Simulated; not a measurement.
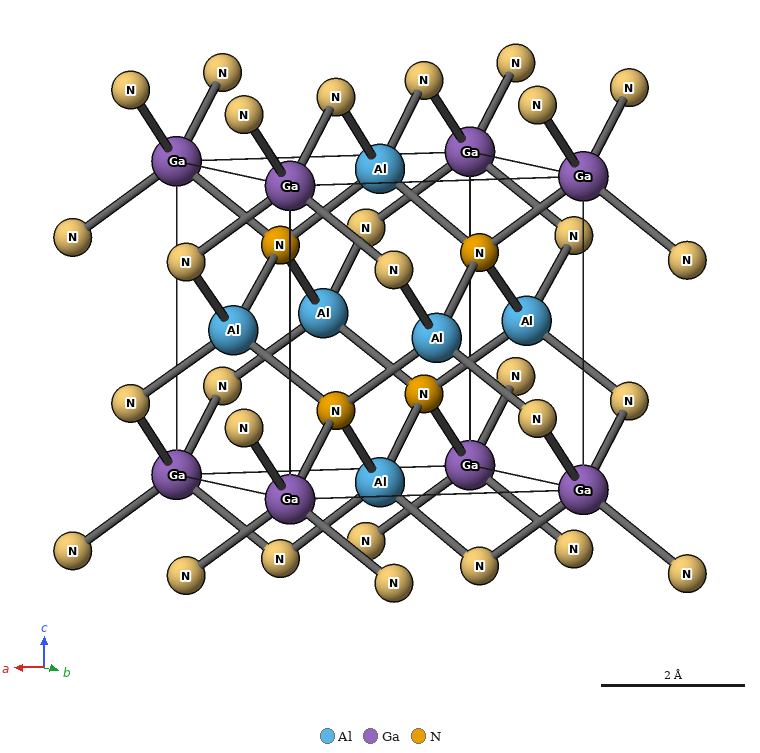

Figure 1. The starting structure (ball-and-stick view of the cell of the calculation, seen at an oblique angle; neighbours outside the cell are drawn fainter).

Al₃GaN₄: geometry relaxation (part 1 of 2)

The run: geometry relaxation of Al₃GaN₄ (8 atoms in the cell). Method and program: DFT PBEsol, scalar-relativistic, plane waves, PAW, no spin polarisation.

The structure derives from a Materials Project entry. It belongs to a series of runs on one base structure; here: relaxed at 3 GPa.

Output:
```
Engine: dft, x86_64-unknown-linux-gnu
Pseudopotentials: kind: paw
Pseudopotential: Al, paw, valence charge 3, recommended cutoff 420 eV (normal), Al.paw
Pseudopotential: Ga, paw, valence charge 13, recommended cutoff 420 eV (normal), Ga.paw
Pseudopotential: N, paw, valence charge 5, recommended cutoff 420 eV (normal), N.paw
Functional definition: PBEsol
  exchange = pbesol_x
  correlation = pbesol_c
Crystal: 8 atoms, lattice volume = 85.602 Å³
Basis set: ecut = 420 eV, 1743 PW (Γ), exchange–correlation on 60×60×60 points (8 copies of the dense FFT grid, shifted against one another)
Bands: 29, of which v1, the nominal top of the filled ones, is band 21 counted from 1 (20 counted from 0)
Symmetry: 24 space group operations
Space group: P-43m (ITA 215), of the structure as read, at distance tolerance 4.4e-5 Å
k-points: 20 of 216 (time reversal used)
Non-local potential: Al, projectors of the file, l = 0: 2, l = 1: 2, l = 2: 1
Non-local potential: Ga, projectors of the file, l = 0: 2, l = 1: 2, l = 2: 3, l = 3: 1
Non-local potential: N, projectors of the file, l = 0: 2, l = 1: 2, l = 2: 1
PAW form: soft (Blöchl's): semilocal exchange-correlation on the pseudo side does not see the compensation charge
PAW frozen core: Al, regenerated for the run's functional, and the local potential with it (the file was generated under x = pbe(κ = 0.804, μ = 0.2195149727645171), c = pbe(β = 0.06672455060314922))
PAW frozen core: Ga, regenerated for the run's functional, and the local potential with it (the file was generated under x = pbe(κ = 0.804, μ = 0.2195149727645171), c = pbe(β = 0.06672455060314922))
PAW frozen core: N, regenerated for the run's functional, and the local potential with it (the file was generated under x = pbe(κ = 0.804, μ = 0.2195149727645171), c = pbe(β = 0.06672455060314922))
PAW one-centre angular grid: Al, 110 points (default); XC on 64 Gauss nodes
PAW one-centre angular grid: Ga, 590 points (default); XC on 64 Gauss nodes
PAW one-centre angular grid: N, 110 points (default); XC on 64 Gauss nodes
Initial density: superposition of atomic densities (neutral atoms: chi_scale 0, normalization atom), corrected by the library's trained network
Initial wavefunctions: pseudopotential atomic-orbital guess
Functional: x = pbesol(κ = 0.804, μ = 0.12345679012345678), c = pbesol(β = 0.046)
SCF iter   1: F=—  HF=-6840.601275 eV  |F-HF|=—  |Δ(HF+E_count)|=         —  Δρ=1.06e-2  dr2=9.95e-2  ethr=1.77e-3  ⟨swp⟩=4.5  Hψ=2309  notcnv=0  defer=87
preconditioner: auto → Resta (q_TF=auto, 2.423 Å⁻¹)  ε∞=4.2  [insulator: Δε(μ)=3.176 eV  Ē_g=14.625 eV  n_scr=18 (ndim 8)  ℏωp=26.0 eV  f_vac=0.000  ε∞_Penn≈4.2]
SCF iter   2: F=—  HF=-6840.572742 eV  |F-HF|=—  |Δ(HF+E_count)|=   2.85e-2  Δρ=1.65e-3  dr2=2.01e-3  ethr=2.37e-4  ⟨swp⟩=2.4  Hψ=1051  notcnv=0  defer=108
SCF iter   3: F=—  HF=-6840.572477 eV  |F-HF|=—  |Δ(HF+E_count)|=   2.64e-4  Δρ=8.45e-4  dr2=4.88e-4  ethr=4.79e-6  ⟨swp⟩=1.6  Hψ=632  notcnv=0  defer=108
SCF iter   4: F=—  HF=-6840.572434 eV  |F-HF|=—  |Δ(HF+E_count)|=   4.30e-5  Δρ=1.37e-4  dr2=1.56e-5  ethr=1.16e-6  ⟨swp⟩=2.6  Hψ=960  notcnv=0  defer=92
SCF iter   5: F=—  HF=-6840.572281 eV  |F-HF|=—  |Δ(HF+E_count)|=   1.53e-4  Δρ=8.22e-5  dr2=3.41e-6  ethr=3.73e-8  ⟨swp⟩=2.0  Hψ=922  notcnv=0  defer=73
SCF iter   6: F=—  HF=-6840.572282 eV  |F-HF|=—  |Δ(HF+E_count)|=   1.13e-6  Δρ=1.40e-5  dr2=1.31e-7  ethr=8.13e-9  ⟨swp⟩=2.8  Hψ=981  notcnv=0  defer=73
SCF iter   7: F=-6840.572282 eV  HF=-6840.572282 eV  |F-HF|=5.55e-11  |Δ(HF+E_count)|=   2.92e-8  Δρ=1.69e-6  dr2=2.16e-9  ethr=2.38e-10  ⟨swp⟩=11.6  Hψ=2791  notcnv=0
SCF 1 converged in 7 iterations: F = -6840.572282 eV  dr2 = 2.16e-9
  greatest PAW one-centre occupation: 0.995 electrons in one spin orbital (limit 2), on the Ga atom at site 3 (counted from 0), in its partial waves of l = 2
relax step   1: F+E_penalty+E_count = -6840.57228221 eV  Δ(F+E_penalty+E_count) = +0.000e0 eV  max|allowed force component| = 1.926e-5 eV/Å  Δτ_max = 0.0000 Å  P = +0.001 GPa  Ω = 85.602 Å³  (7 SCF iters, dr2 threshold 1.00e-7 eV, accepted)
Crystal: 8 atoms, lattice volume = 84.918 Å³
Basis set: ecut = 420 eV, 1647 PW (Γ), exchange–correlation on 60×60×60 points (8 copies of the dense FFT grid, shifted against one another)
Initial density: handed on by an earlier stage of this run
Initial wavefunctions: those handed on with the density
iter 1 solved again at ethr=6.93e-6 eV; its pass at ethr=3.10e-3 eV (dr2=2.91e-3 eV) is discarded
SCF iter   1: F=—  HF=-6840.572030 eV  |F-HF|=—  |Δ(HF+E_count)|=         —  Δρ=1.76e-3  dr2=2.98e-3  ethr=6.93e-6  ⟨swp⟩=1.8  Hψ=2028  notcnv=0  defer=109
preconditioner: auto → Resta (q_TF=auto, 2.426 Å⁻¹)  ε∞=4.1  [insulator: Δε(μ)=3.350 eV  Ē_g=14.726 eV  n_scr=18 (ndim 8)  ℏωp=26.1 eV  f_vac=0.000  ε∞_Penn≈4.1]
SCF iter   2: F=—  HF=-6840.571166 eV  |F-HF|=—  |Δ(HF+E_count)|=   8.65e-4  Δρ=3.78e-4  dr2=1.03e-4  ethr=6.93e-6  ⟨swp⟩=2.0  Hψ=801  notcnv=0  defer=112
SCF iter   3: F=—  HF=-6840.571003 eV  |F-HF|=—  |Δ(HF+E_count)|=   1.62e-4  Δρ=2.07e-4  dr2=2.85e-5  ethr=2.45e-7  ⟨swp⟩=1.0  Hψ=507  notcnv=0  defer=73
SCF iter   4: F=-6840.571001 eV  HF=-6840.571002 eV  |F-HF|=4.63e-7  |Δ(HF+E_count)|=   1.23e-6  Δρ=2.89e-5  dr2=6.10e-7  ethr=1.90e-9  ⟨swp⟩=7.8  Hψ=3213  notcnv=0
SCF 2 converged in 4 iterations: F = -6840.571001 eV  dr2 = 6.10e-7
relax step   2: F+E_penalty+E_count = -6840.57100148 eV  Δ(F+E_penalty+E_count) = +1.281e-3 eV  max|allowed force component| = 6.089e-3 eV/Å  Δτ_max = 0.0004 Å  P = +1.655 GPa  Ω = 84.918 Å³  energy of the carried Pulay correction = +2.235e-3 eV  (4 SCF iters, dr2 threshold 8.00e-7 eV, accepted)
Crystal: 8 atoms, lattice volume = 84.370 Å³
iter 1 solved again at ethr=4.55e-6 eV; its pass at ethr=3.10e-3 eV (dr2=1.91e-3 eV) is discarded
SCF iter   1: F=—  HF=-6840.565556 eV  |F-HF|=—  |Δ(HF+E_count)|=         —  Δρ=1.42e-3  dr2=1.96e-3  ethr=4.55e-6  ⟨swp⟩=2.0  Hψ=2024  notcnv=0  defer=112
preconditioner: auto → Resta (q_TF=auto, 2.429 Å⁻¹)  ε∞=4.1  [insulator: Δε(μ)=3.351 eV  Ē_g=14.772 eV  n_scr=18 (ndim 8)  ℏωp=26.2 eV  f_vac=0.000  ε∞_Penn≈4.1]
SCF iter   2: F=—  HF=-6840.564991 eV  |F-HF|=—  |Δ(HF+E_count)|=   5.65e-4  Δρ=3.25e-4  dr2=7.86e-5  ethr=4.55e-6  ⟨swp⟩=2.0  Hψ=798  notcnv=0  defer=112
SCF iter   3: F=—  HF=-6840.564832 eV  |F-HF|=—  |Δ(HF+E_count)|=   1.58e-4  Δρ=1.74e-4  dr2=2.06e-5  ethr=1.87e-7  ⟨swp⟩=1.0  Hψ=507  notcnv=0  defer=73
SCF iter   4: F=-6840.564832 eV  HF=-6840.564832 eV  |F-HF|=7.39e-8  |Δ(HF+E_count)|=   4.30e-7  Δρ=2.34e-5  dr2=4.19e-7  ethr=1.90e-9  ⟨swp⟩=7.8  Hψ=3194  notcnv=0
SCF 3 converged in 4 iterations: F = -6840.564832 eV  dr2 = 4.19e-7
relax step   3: F+E_penalty+E_count = -6840.56483180 eV  Δ(F+E_penalty+E_count) = +6.170e-3 eV  max|allowed force component| = 2.075e-3 eV/Å  Δτ_max = 0.0003 Å  P = +3.024 GPa  Ω = 84.370 Å³  energy of the carried Pulay correction = +4.039e-3 eV  (4 SCF iters, dr2 threshold 8.00e-7 eV, accepted)
Crystal: 8 atoms, lattice volume = 84.379 Å³
iter 1 solved again at ethr=2.78e-9 eV; its pass at ethr=3.10e-3 eV (dr2=1.17e-6 eV) is discarded
SCF iter   1: F=—  HF=-6840.565119 eV  |F-HF|=—  |Δ(HF+E_count)|=         —  Δρ=4.21e-5  dr2=1.21e-6  ethr=2.78e-9  ⟨swp⟩=1.0  Hψ=1960  notcnv=0
preconditioner: auto → Resta (q_TF=auto, 2.429 Å⁻¹)  ε∞=4.1  [insulator: Δε(μ)=3.331 eV  Ē_g=14.765 eV  n_scr=18 (ndim 8)  ℏωp=26.2 eV  f_vac=0.000  ε∞_Penn≈4.1]
SCF iter   2: F=—  HF=-6840.564977 eV  |F-HF|=—  |Δ(HF+E_count)|=   1.42e-4  Δρ=1.27e-5  dr2=1.20e-7  ethr=2.78e-9  ⟨swp⟩=2.1  Hψ=891  notcnv=0
SCF iter   3: F=—  HF=-6840.564977 eV  |F-HF|=—  |Δ(HF+E_count)|=   2.25e-8  Δρ=7.24e-6  dr2=4.10e-8  ethr=2.85e-10  ⟨swp⟩=3.0  Hψ=943  notcnv=0
SCF iter   4: F=—  HF=-6840.564977 eV  |F-HF|=—  |Δ(HF+E_count)|=   2.16e-8  Δρ=2.91e-6  dr2=4.06e-9  ethr=9.75e-11  ⟨swp⟩=2.3  Hψ=917  notcnv=0
SCF iter   5: F=-6840.564977 eV  HF=-6840.564977 eV  |F-HF|=7.28e-11  |Δ(HF+E_count)|=   2.45e-9  Δρ=5.96e-7  dr2=3.49e-10  ethr=3.40e-12  ⟨swp⟩=6.5  Hψ=2751  notcnv=0
SCF 4 converged in 5 iterations: F = -6840.564977 eV  dr2 = 3.49e-10
relax step   4: F+E_penalty+E_count = -6840.56497734 eV  Δ(F+E_penalty+E_count) = -1.455e-4 eV  max|allowed force component| = 4.557e-4 eV/Å  Δτ_max = 0.0001 Å  P = +2.999 GPa  Ω = 84.379 Å³  energy of the carried Pulay correction = +4.008e-3 eV  (5 SCF iters, dr2 threshold 1.43e-9 eV, accepted)
Initial wavefunctions: pseudopotential atomic-orbital guess (no wavefunctions were taken with the density)
iter 1 solved again at ethr=2.38e-8 eV; its pass at ethr=3.10e-3 eV (dr2=9.98e-6 eV) is discarded
SCF iter   1: F=—  HF=-6840.561137 eV  |F-HF|=—  |Δ(HF+E_count)|=         —  Δρ=8.82e-5  dr2=9.93e-7  ethr=2.38e-8  ⟨swp⟩=3.0  Hψ=3858  notcnv=0  defer=110
preconditioner: auto → Resta (q_TF=auto, 2.429 Å⁻¹)  ε∞=4.1  [insulator: Δε(μ)=3.331 eV  Ē_g=14.781 eV  n_scr=18 (ndim 8)  ℏωp=26.2 eV  f_vac=0.000  ε∞_Penn≈4.1]
SCF iter   2: F=—  HF=-6840.560997 eV  |F-HF|=—  |Δ(HF+E_count)|=   1.40e-4  Δρ=4.43e-5  dr2=2.62e-7  ethr=2.36e-9  ⟨swp⟩=2.0  Hψ=891  notcnv=0  defer=83
SCF iter   3: F=—  HF=-6840.560997 eV  |F-HF|=—  |Δ(HF+E_count)|=   3.99e-7  Δρ=1.24e-5  dr2=1.72e-8  ethr=6.25e-10  ⟨swp⟩=2.9  Hψ=1030  notcnv=0  defer=83
SCF iter   4: F=—  HF=-6840.560997 eV  |F-HF|=—  |Δ(HF+E_count)|=   2.72e-8  Δρ=1.54e-6  dr2=1.08e-9  ethr=4.10e-11  ⟨swp⟩=2.0  Hψ=927  notcnv=0  defer=83
SCF iter   5: F=—  HF=-6840.560997 eV  |F-HF|=—  |Δ(HF+E_count)|=  7.73e-10  Δρ=4.39e-7  dr2=5.41e-11  ethr=2.57e-12  ⟨swp⟩=2.1  Hψ=929  notcnv=0  defer=83
SCF iter   6: F=-6840.560997 eV  HF=-6840.560997 eV  |F-HF|=2.73e-12  |Δ(HF+E_count)|=  1.26e-10  Δρ=1.08e-7  dr2=4.95e-12  ethr=1.00e-12  ⟨swp⟩=12.6  Hψ=3433  notcnv=0
SCF 5 converged in 6 iterations: F = -6840.560997 eV  dr2 = 4.95e-12
relax step   5: F+E_penalty+E_count = -6840.56099723 eV  Δ(F+E_penalty+E_count) = +3.980e-3 eV  max|allowed force component| = 5.412e-4 eV/Å  Δτ_max = 0.0000 Å  P = +2.923 GPa  Ω = 84.379 Å³  stress off target by 7.74e-2 GPa  SCF on the basis re-selected at this cell (its energy is not comparable with the rows above)  (6 SCF iters)
basis re-selected at this cell: Δ(F+E_penalty+E_count) = +3.980e-3 eV, ΔP = -0.076 GPa vs the last step (what re-selecting the basis moved, of the pressure what is left beyond the Pulay correction that the steps carried, after the strain that the cell walked since its last selection, with what the two solves' SCF thresholds leave and, on support functions, any second-order correction that the steps lacked; it is no measure of the basis error at this ecutwfc). This SCF's stress stands 7.74e-2 GPa from its target on what of the cell is left free (relax.cell.stress_tol is 2.00e-2 GPa) and its largest allowed force component is 5.41e-4 eV/Å (relax.f_tol is 1.00e-3 eV/Å): not within both, so this SCF does not close the relaxation
Crystal: 8 atoms, lattice volume = 84.351 Å³
iter 1 solved again at ethr=1.24e-8 eV; its pass at ethr=3.10e-3 eV (dr2=5.23e-6 eV) is discarded
SCF iter   1: F=—  HF=-6840.560705 eV  |F-HF|=—  |Δ(HF+E_count)|=         —  Δρ=7.46e-5  dr2=5.39e-6  ethr=1.24e-8  ⟨swp⟩=1.0  Hψ=1960  notcnv=0  defer=5
preconditioner: auto → Resta (q_TF=auto, 2.429 Å⁻¹)  ε∞=4.1  [insulator: Δε(μ)=3.333 eV  Ē_g=14.768 eV  n_scr=18 (ndim 8)  ℏωp=26.2 eV  f_vac=0.000  ε∞_Penn≈4.1]
SCF iter   2: F=—  HF=-6840.560562 eV  |F-HF|=—  |Δ(HF+E_count)|=   1.43e-4  Δρ=1.70e-5  dr2=2.30e-7  ethr=1.24e-8  ⟨swp⟩=2.0  Hψ=747  notcnv=0  defer=5
SCF iter   3: F=—  HF=-6840.560561 eV  |F-HF|=—  |Δ(HF+E_count)|=   5.24e-8  Δρ=8.81e-6  dr2=5.07e-8  ethr=3.56e-11  ⟨swp⟩=6.7  Hψ=2716  notcnv=0
SCF iter   4: F=-6840.560561 eV  HF=-6840.560561 eV  |F-HF|=1.84e-9  |Δ(HF+E_count)|=   2.26e-9  Δρ=1.46e-6  dr2=1.65e-9  ethr=3.56e-11  ⟨swp⟩=4.0  Hψ=1831  notcnv=0
SCF 6 converged in 4 iterations: F = -6840.560561 eV  dr2 = 1.65e-9
relax step   6: F+E_penalty+E_count = -6840.56056146 eV  Δ(F+E_penalty+E_count) = +4.358e-4 eV  max|allowed force component| = 4.536e-5 eV/Å  Δτ_max = 0.0000 Å  P = +2.995 GPa  Ω = 84.351 Å³  energy of the carried Pulay correction = +9.545e-5 eV  (4 SCF iters, dr2 threshold 1.50e-8 eV, accepted)
iter 1 solved again at ethr=2.95e-8 eV; its pass at ethr=3.10e-3 eV (dr2=1.24e-5 eV) is discarded
SCF iter   1: F=—  HF=-6840.560704 eV  |F-HF|=—  |Δ(HF+E_count)|=         —  Δρ=2.72e-6  dr2=4.15e-9  ethr=2.95e-8  ⟨swp⟩=3.0  Hψ=3853  notcnv=0  defer=110
preconditioner: auto → Resta (q_TF=auto, 2.429 Å⁻¹)  ε∞=4.1  [insulator: Δε(μ)=3.332 eV  Ē_g=14.784 eV  n_scr=18 (ndim 8)  ℏωp=26.2 eV  f_vac=0.000  ε∞_Penn≈4.1]
SCF iter   2: F=—  HF=-6840.560561 eV  |F-HF|=—  |Δ(HF+E_count)|=   1.43e-4  Δρ=1.67e-6  dr2=2.13e-9  ethr=9.88e-12  ⟨swp⟩=3.3  Hψ=1156  notcnv=0  defer=83
SCF iter   3: F=—  HF=-6840.560561 eV  |F-HF|=—  |Δ(HF+E_count)|=  3.47e-10  Δρ=8.49e-7  dr2=5.23e-10  ethr=5.06e-12  ⟨swp⟩=2.1  Hψ=899  notcnv=0  defer=83
SCF iter   4: F=—  HF=-6840.560561 eV  |F-HF|=—  |Δ(HF+E_count)|=  1.18e-10  Δρ=3.57e-7  dr2=7.21e-11  ethr=1.24e-12  ⟨swp⟩=2.0  Hψ=859  notcnv=0  defer=83
SCF iter   5: F=-6840.560561 eV  HF=-6840.560561 eV  |F-HF|=1.00e-11  |Δ(HF+E_count)|=  7.28e-12  Δρ=1.34e-7  dr2=9.87e-12  ethr=1.00e-12  ⟨swp⟩=11.6  Hψ=3490  notcnv=0
SCF 7 converged in 5 iterations: F = -6840.560561 eV  dr2 = 9.87e-12
relax step   7: F+E_penalty+E_count = -6840.56056146 eV  Δ(F+E_penalty+E_count) = -1.507e-9 eV  max|allowed force component| = 3.907e-5 eV/Å  Δτ_max = 0.0000 Å  P = +2.994 GPa  Ω = 84.351 Å³  stress off target by 5.79e-3 GPa  SCF on the basis re-selected at this cell (its energy is not comparable with the rows above)  (5 SCF iters)
```

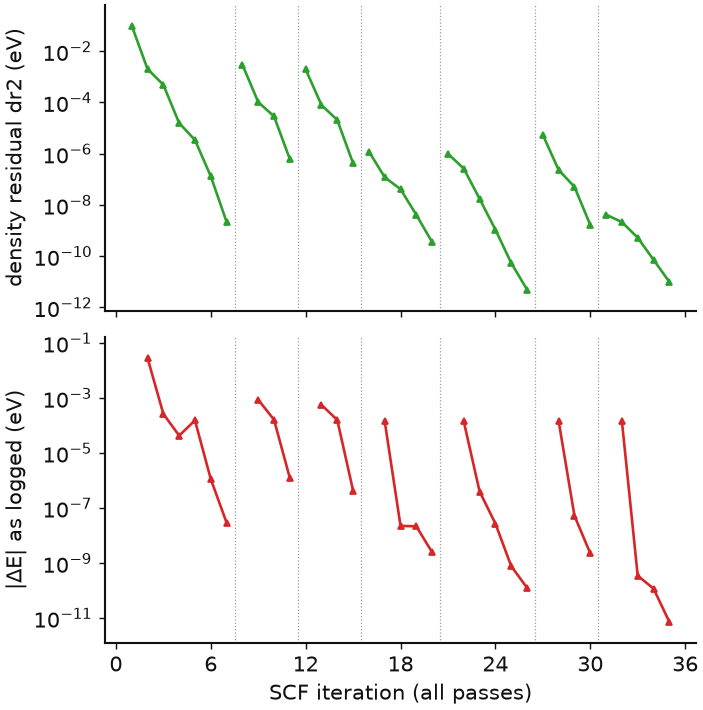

Figure 2. Convergence of the self-consistent field: density residual dr2 and size of the energy change against the SCF iteration. The dotted lines part the SCF passes of the relaxation: geometry steps, rejected trials and re-solves on a re-selected basis. The 7 passes take 4 to 7 iterations each, 35 in all.

Time and hardware: the PBEsol cell relaxation behind this (8 atoms in its input) took 14 s (wall time) on 2 threads of Intel Xeon Platinum 8488C (Sapphire Rapids), with a peak memory of 0.42 GiB. Command: `dft run input.yaml --threads 2 --pin off --max-ram 6144MiB --backend cpu --events-out ev --progress --plain --runs-dir out`. The host was shared, and the program was a development build.
